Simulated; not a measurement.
System: MgAl₂C₂, space group P-3m1 (No. 164).

The given structure:
```yaml
crystal:
  lattice:
    - [3.34692, 0.00000, 0.00000]
    - [-1.67346, 2.89852, 0.00000]
    - [0.00000, 0.00000, 5.70498]
  atoms:
    - { symbol: Mg, position: [0.00000, 0.00000, 0.00000] }
    - { symbol: Al, position: [0.33333, 0.66667, 0.34955] }
    - { symbol: Al, position: [0.66667, 0.33333, 0.65045] }
    - { symbol: C, position: [0.33333, 0.66667, 0.73106] }
    - { symbol: C, position: [0.66667, 0.33333, 0.26894] }
```

One of the inputs:
```
crystal:
  lattice:
    - [3.3470274287, 0.0, 0.0]
    - [-1.6735137144, 2.8986107804, 0.0]
    - [0.0, 0.0, 5.705121392]
  atoms:
    - { symbol: Mg, position: [0.0, 0.0, 0.0] }
    - { symbol: Al, position: [0.3333333333, 0.6666666667, 0.3495036925] }
    - { symbol: Al, position: [0.6666666667, 0.3333333333, 0.6504963075] }
    - { symbol: C, position: [0.3333333333, 0.6666666667, 0.7310792029] }
    - { symbol: C, position: [0.6666666667, 0.3333333333, 0.2689207971] }
basis:
  ecutwfc: 420
kpoints:
  mp_grid: { grid: [12, 12, 6] }
hamiltonian:
  xc: lda
scf:
  occupations: { method: fixed }
output:
  eigenvalues: true
phonons:
  method: dfpt
  dielectric: true
  rigid_motions: translations
  eigenvectors: true
```

Launched with:
```bash
dft run input.yaml --threads 1 --pin off --max-ram 3072MiB --backend cpu --events-out ev --progress --plain --runs-dir out
```

Method: mode Grüneisen parameters, minus d ln(frequency) over d ln(volume), from cells at 0.98 and 1.02 times the rest volume with shape and atoms relaxed, modes matched by rank; plane waves with PAW datasets, Γ-centred k mesh. Level: LDA, no spin polarisation.

- wave cutoff: 420 eV
- k mesh: 12×12×6
- occupations: fixed
- phonon method: linear response
- q mesh: 1×1×1

What does the calculation give for the mode Grüneisen parameters against frequency?

They run from 0.70 to 3.16; none is negative, so every mode shown stiffens under compression.

```tsv
at	frequency (cm⁻¹)	γ
(0 0 0)	224.8	2.97
(0 0 0)	224.8	2.97
(0 0 0)	295.0	3.16
(0 0 0)	309.3	1.04
(0 0 0)	309.3	1.04
(0 0 0)	389.6	1.45
(0 0 0)	489.8	0.70
(0 0 0)	582.8	0.95
(0 0 0)	659.4	1.16
(0 0 0)	659.4	1.16
(0 0 0)	663.1	1.09
(0 0 0)	663.1	1.09
```

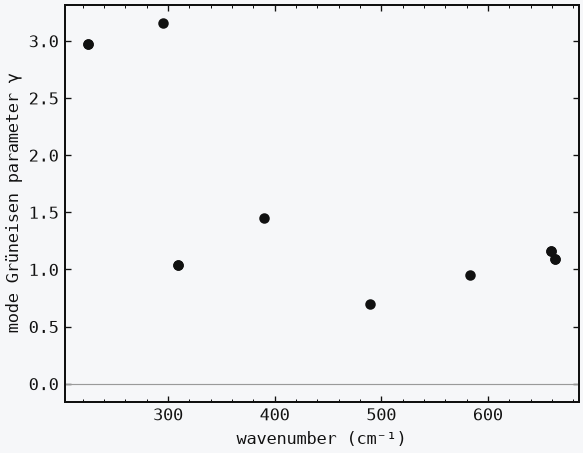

Wall times: LDA fixed-volume relaxation (2 runs, 5 atoms), 16 to 30 s each; LDA cell relaxation (5 atoms), 24 s; LDA phonon run (3 runs), 4 to 4.3 min each. They ran on one thread of Arm Neoverse V2. The times give a sense of scale, and aren't a controlled comparison. The hosts were shared, and the program was a development build.
